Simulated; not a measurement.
## Two runs on SiO2

System: SiO2 (P4₁2₁2, 12 atoms in the cell).
Method of run A: DFT PBE, scalar-relativistic, plane waves, PAW, no spin polarisation.

The structure derives from a Materials Project entry. Text and figures count atoms from 1; the logs count them from 0 in places.

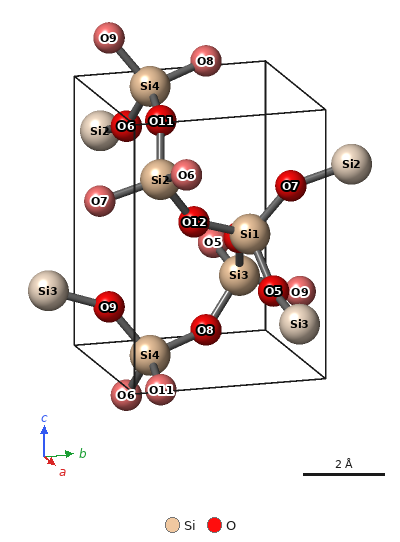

**Figure 1.** The input geometry (ball-and-stick view of the cell of the calculation, seen slightly off an axis; neighbours outside the cell are drawn fainter; atoms are numbered from 1 in the order of the input). An atom can appear more than once, as a periodic image. Near neighbours in the periodic cell (some may lie outside the picture): Si has 4 O at 1.61 Å; O has 2 Si at 1.61 Å.

Input file, run A:
```yaml
crystal:
  lattice:
    - [4.99264721, 0.0, 0.0]
    - [0.0, 4.99264721, 0.0]
    - [0.0, 0.0, 6.93392642]
  atoms:
    - { symbol: Si, position: [0.6986584, 0.6986584, 0.5] }
    - { symbol: Si, position: [0.8013416, 0.1986584, 0.75] }
    - { symbol: Si, position: [0.1986584, 0.8013416, 0.25] }
    - { symbol: Si, position: [0.3013416, 0.3013416, 0.0] }
    - { symbol: O, position: [0.89356859, 0.76138645, 0.32010849] }
    - { symbol: O, position: [0.10643141, 0.23861355, 0.82010849] }
    - { symbol: O, position: [0.76138645, 0.89356859, 0.67989151] }
    - { symbol: O, position: [0.26138645, 0.60643141, 0.07010849] }
    - { symbol: O, position: [0.23861355, 0.10643141, 0.17989151] }
    - { symbol: O, position: [0.39356859, 0.73861355, 0.42989151] }
    - { symbol: O, position: [0.60643141, 0.26138645, 0.92989151] }
    - { symbol: O, position: [0.73861355, 0.39356859, 0.57010849] }
basis:
  ecutwfc: 420
kpoints:
  mp_grid: { grid: [6, 6, 4] }
hamiltonian:
  xc: pbe
scf:
  occupations: { method: gaussian, width: 0.02 }
output:
  forces: true
  stress: true
  eigenvalues: true
relax:
  adjacent_minimum: "off"
  f_tol: 0.005
  max_steps: 80
  cell: { stress_tol: 0.05 }
```

Launched with:
```bash
dft run input.yaml --threads 4 --pin off --max-ram 10240MiB --backend cpu --events-out ev --progress --plain --runs-dir out
```

Hardware: 4 threads of Intel Xeon (Sapphire Rapids), 32 GiB of memory available, shared host.

Output, shortened to warnings, some set-up lines, iterations and results (run A):
```
Basis set: ecut = 420 eV, 3379 PW (Γ), exchange–correlation on 72×72×96 points (8 copies of the dense FFT grid, shifted against one another)
Symmetry: 8 space group operations
k-points: 30 of 144 (time reversal used)
Initial density: superposition of atomic densities (neutral atoms: chi_scale 0, normalization atom), corrected by the library's trained network
[...]
SCF iter   1: F=—  HF=-7096.295076 eV  |F-HF|=—  |Δ(HF+E_count)|=         —  Δρ=1.01e-3  dr2=4.80e-4  ethr=1.77e-3  ⟨swp⟩=7.2  Hψ=6859  notcnv=0  defer=26
SCF iter   2: F=—  HF=-7096.297970 eV  |F-HF|=—  |Δ(HF+E_count)|=   2.89e-3  Δρ=5.19e-4  dr2=1.29e-4  ethr=7.51e-7  ⟨swp⟩=2.7  Hψ=2965  notcnv=0  defer=157
SCF iter   3: F=—  HF=-7096.298884 eV  |F-HF|=—  |Δ(HF+E_count)|=   9.15e-4  Δρ=1.80e-4  dr2=3.21e-5  ethr=2.01e-7  ⟨swp⟩=2.0  Hψ=2292  notcnv=0  defer=157
SCF iter   4: F=—  HF=-7096.299438 eV  |F-HF|=—  |Δ(HF+E_count)|=   5.54e-4  Δρ=3.76e-5  dr2=1.26e-6  ethr=5.02e-8  ⟨swp⟩=2.0  Hψ=1883  notcnv=0  defer=157
SCF iter   5: F=—  HF=-7096.299440 eV  |F-HF|=—  |Δ(HF+E_count)|=   1.86e-6  Δρ=1.50e-5  dr2=2.54e-7  ethr=1.96e-9  ⟨swp⟩=3.0  Hψ=2232  notcnv=0  defer=157
[... 80 lines ...]
SCF iter   3: F=—  HF=-7096.381518 eV  |F-HF|=—  |Δ(HF+E_count)|=   1.58e-4  Δρ=2.83e-6  dr2=2.24e-9  ethr=9.07e-11  ⟨swp⟩=2.0  Hψ=2280  notcnv=0
SCF iter   4: F=—  HF=-7096.381518 eV  |F-HF|=—  |Δ(HF+E_count)|=   7.93e-7  Δρ=6.78e-7  dr2=3.06e-10  ethr=3.49e-12  ⟨swp⟩=2.0  Hψ=2101  notcnv=0
SCF iter   5: F=-7096.381518 eV  HF=-7096.381518 eV  |F-HF|=2.72e-10  |Δ(HF+E_count)|=   1.48e-8  Δρ=2.77e-7  dr2=6.12e-11  ethr=1.00e-12  ⟨swp⟩=5.8  Hψ=4804  notcnv=0
SCF 12 converged in 5 iterations: F = -7096.381518 eV  dr2 = 6.12e-11
relax step  12: F+E_penalty+E_count = -7096.38151839 eV  Δ(F+E_penalty+E_count) = -1.203e-3 eV  max|allowed force component| = 3.692e-4 eV/Å  Δτ_max = 0.0000 Å  P = +0.004 …
basis re-selected at this cell: Δ(F+E_penalty+E_count) = -1.203e-3 eV, ΔP = +0.003 GPa vs the last step (what re-selecting the basis moved, of the pressure what is left beyond the Pulay correction that the steps carried, after the strain that the cell walked since its last selection, with what the …
SCF converged after 5 iterations
Free energy (F): -7096.381518 eV
Harris-Foulkes:  -7096.381518 eV  (|F-HF|=2.72e-10)
Internal energy: -7096.381518 eV  (E = F + TS)
E sigma→0 (E₀):  -7096.381518 eV
Fermi energy:    3.650189 eV
--- Per-component energies (eV) ---
  E_band       = -383.462114
  E_kinetic    = 1605.526766
  E_local      = -4681.092658  (includes V_loc(G=0)·N_el)
  E_nonlocal   = 479.303305
  E_hartree    = 1732.457884
  E_xc         = -815.396144
  E_vxc        = -946.194590  (∫ρ·V_xc dr)
  E_paw        = -3324.571291  (= ΣΔE_a)
  E_vpaw       = -305.941786  (= ΣTr[D̂ρ^β])
  E_aug_tail   = 0.020801  (compensation charges beyond the density's cutoff)
  E_ewald      = -2092.630181
  E_smearing   = -0.000000  (= −TS)
  E_closure    = -0.000000  (closes the sum)
  Σ components = -7096.381518   (vs F -7096.381518, Δ=0.00e0)
--- Forces (eV/Å), atoms counted from 1 ---
  atom   1  Si     0.00028383     0.00028383     0.00000000
  atom   2  Si    -0.00028383     0.00028383    -0.00000000
  atom   3  Si     0.00028383    -0.00028383    -0.00000000
  atom   4  Si    -0.00028383    -0.00028383     0.00000000
  atom   5  O      0.00036924    -0.00006392     0.00025543
  atom   6  O     -0.00036924     0.00006392     0.00025543
  atom   7  O     -0.00006392     0.00036924    -0.00025543
  atom   8  O     -0.00006392    -0.00036924     0.00025543
  atom   9  O      0.00006392    -0.00036924    -0.00025543
  atom  10  O      0.00036924     0.00006392    -0.00025543
  atom  11  O     -0.00036924    -0.00006392    -0.00025543
  atom  12  O      0.00006392     0.00036924     0.00025543
  max |Σ_I F_I| component: 7.05e-18 eV/Å
--- Stress (GPa, compression-positive) ---
        0.002085       0.000000       0.000000
        0.000000       0.002085      -0.000000
        0.000000      -0.000000       0.006984
  P = ⅓ Tr σ = 0.0037 GPa (0.037 kbar)
--- Relaxed structure (9 steps of the walk, 9 accepted, 3 SCFs on fresh bases) ---
[...]
```

The input of run B differs as follows (lines with − go, lines with + come):
```diff
-  mp_grid: { grid: [6, 6, 4] }
+  mp_grid: { grid: [2, 2, 1] }
```

How does run B compare with run A?

The free energy of run B is 3.3 meV per atom higher, which measures how much it depends on this numerical setting. The volume per atom goes from 15.29 to 15.40 Å³. The SCF takes 61 iterations over all geometry steps against 66. The irreducible k-points go from 30 to 3. On the same kind of shared host run B took about 0.11 times as long.

Output, shortened to warnings, some set-up lines, iterations and results (run B):
```
Basis set: ecut = 420 eV, 3379 PW (Γ), exchange–correlation on 72×72×96 points (8 copies of the dense FFT grid, shifted against one another)
Symmetry: 8 space group operations
k-points: 3 of 4
Initial density: superposition of atomic densities (neutral atoms: chi_scale 0, normalization atom), corrected by the library's trained network
[...]
SCF iter   1: F=—  HF=-7096.247115 eV  |F-HF|=—  |Δ(HF+E_count)|=         —  Δρ=1.09e-3  dr2=5.18e-4  ethr=1.77e-3  ⟨swp⟩=7.3  Hψ=702  notcnv=0
SCF iter   2: F=—  HF=-7096.250435 eV  |F-HF|=—  |Δ(HF+E_count)|=   3.32e-3  Δρ=5.81e-4  dr2=1.78e-4  ethr=8.09e-7  ⟨swp⟩=2.7  Hψ=302  notcnv=0  defer=13
SCF iter   3: F=—  HF=-7096.251365 eV  |F-HF|=—  |Δ(HF+E_count)|=   9.30e-4  Δρ=1.07e-4  dr2=1.07e-5  ethr=2.78e-7  ⟨swp⟩=2.0  Hψ=236  notcnv=0  defer=13
SCF iter   4: F=—  HF=-7096.251896 eV  |F-HF|=—  |Δ(HF+E_count)|=   5.31e-4  Δρ=4.30e-5  dr2=1.55e-6  ethr=1.67e-8  ⟨swp⟩=2.0  Hψ=195  notcnv=0  defer=13
SCF iter   5: F=—  HF=-7096.251897 eV  |F-HF|=—  |Δ(HF+E_count)|=   8.81e-7  Δρ=1.91e-5  dr2=3.73e-7  ethr=2.42e-9  ⟨swp⟩=2.0  Hψ=191  notcnv=0  defer=13
[... 73 lines ...]
SCF iter   3: F=—  HF=-7096.341386 eV  |F-HF|=—  |Δ(HF+E_count)|=   4.20e-5  Δρ=2.20e-6  dr2=1.35e-9  ethr=7.19e-11  ⟨swp⟩=2.0  Hψ=228  notcnv=0
SCF iter   4: F=—  HF=-7096.341387 eV  |F-HF|=—  |Δ(HF+E_count)|=   3.13e-7  Δρ=4.86e-7  dr2=1.67e-10  ethr=1.00e-12  ⟨swp⟩=7.0  Hψ=610  notcnv=0
SCF iter   5: F=-7096.341387 eV  HF=-7096.341387 eV  |F-HF|=1.92e-10  |Δ(HF+E_count)|=   1.22e-9  Δρ=2.45e-7  dr2=4.66e-11  ethr=1.00e-12  ⟨swp⟩=4.7  Hψ=465  notcnv=0
SCF 11 converged in 5 iterations: F = -7096.341387 eV  dr2 = 4.66e-11
relax step  11: F+E_penalty+E_count = -7096.34138666 eV  Δ(F+E_penalty+E_count) = -1.297e-3 eV  max|allowed force component| = 6.815e-4 eV/Å  Δτ_max = 0.0000 Å  P = -0.002 …
basis re-selected at this cell: Δ(F+E_penalty+E_count) = -1.297e-3 eV, ΔP = +0.003 GPa vs the last step (what re-selecting the basis moved, of the pressure what is left beyond the Pulay correction that the steps carried, after the strain that the cell walked since its last selection, with what the …
SCF converged after 5 iterations
Free energy (F): -7096.341387 eV
Harris-Foulkes:  -7096.341387 eV  (|F-HF|=1.92e-10)
Internal energy: -7096.341387 eV  (E = F + TS)
E sigma→0 (E₀):  -7096.341387 eV
Fermi energy:    3.595164 eV
--- Per-component energies (eV) ---
  E_band       = -386.933239
  E_kinetic    = 1605.798741
  E_local      = -4714.314955  (includes V_loc(G=0)·N_el)
  E_nonlocal   = 479.252367
  E_hartree    = 1747.251213
  E_xc         = -815.365617
  E_vxc        = -946.157310  (∫ρ·V_xc dr)
  E_paw        = -3324.653954  (= ΣΔE_a)
  E_vpaw       = -306.035635  (= ΣTr[D̂ρ^β])
  E_aug_tail   = 0.020839  (compensation charges beyond the density's cutoff)
  E_ewald      = -2074.330021
  E_smearing   = -0.000000  (= −TS)
  E_closure    = -0.000000  (closes the sum)
  Σ components = -7096.341387   (vs F -7096.341387, Δ=0.00e0)
--- Forces (eV/Å), atoms counted from 1 ---
  atom   1  Si     0.00024420     0.00024420     0.00000000
  atom   2  Si    -0.00024420     0.00024420    -0.00000000
  atom   3  Si     0.00024420    -0.00024420    -0.00000000
  atom   4  Si    -0.00024420    -0.00024420     0.00000000
  atom   5  O      0.00068153    -0.00012415     0.00037576
  atom   6  O     -0.00068153     0.00012415     0.00037576
  atom   7  O     -0.00012415     0.00068153    -0.00037576
  atom   8  O     -0.00012415    -0.00068153     0.00037576
  atom   9  O      0.00012415    -0.00068153    -0.00037576
  atom  10  O      0.00068153     0.00012415    -0.00037576
  atom  11  O     -0.00068153    -0.00012415    -0.00037576
  atom  12  O      0.00012415     0.00068153     0.00037576
  max |Σ_I F_I| component: 1.37e-17 eV/Å
--- Stress (GPa, compression-positive) ---
       -0.005069       0.000000      -0.000000
        0.000000      -0.005069       0.000000
       -0.000000       0.000000       0.004703
  P = ⅓ Tr σ = -0.0018 GPa (-0.018 kbar)
--- Relaxed structure (8 steps of the walk, 8 accepted, 3 SCFs on fresh bases) ---
[...]
```

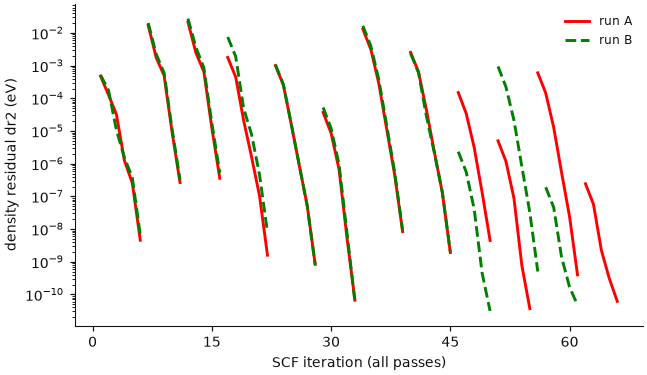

**Figure 2.** Convergence of the two runs: density residual dr2 against the SCF iteration. A break in a curve parts two SCF passes. Run A takes 66 iterations in all, and run B takes 61.

The two runs side by side:

```tsv
quantity	run A	run B
outcome	converged	converged
free energy per atom (eV)	−591.3651	−591.3618
gap on the mesh (eV)	5.51	5.50
pressure (GPa)	0.00	0.00
volume per atom (Å³)	15.29	15.40
largest force (eV/Å)	0.000	0.001
SCF iterations	66	61
irreducible k-points	30	3
wall time (shared host)	40 s	4.5 s
```

For run B: These settings are looser than, or depart from, a standard set-up, so the numbers are not reference values for this system. The mesh needn't hold the band edges, so the true gap of this method can differ.
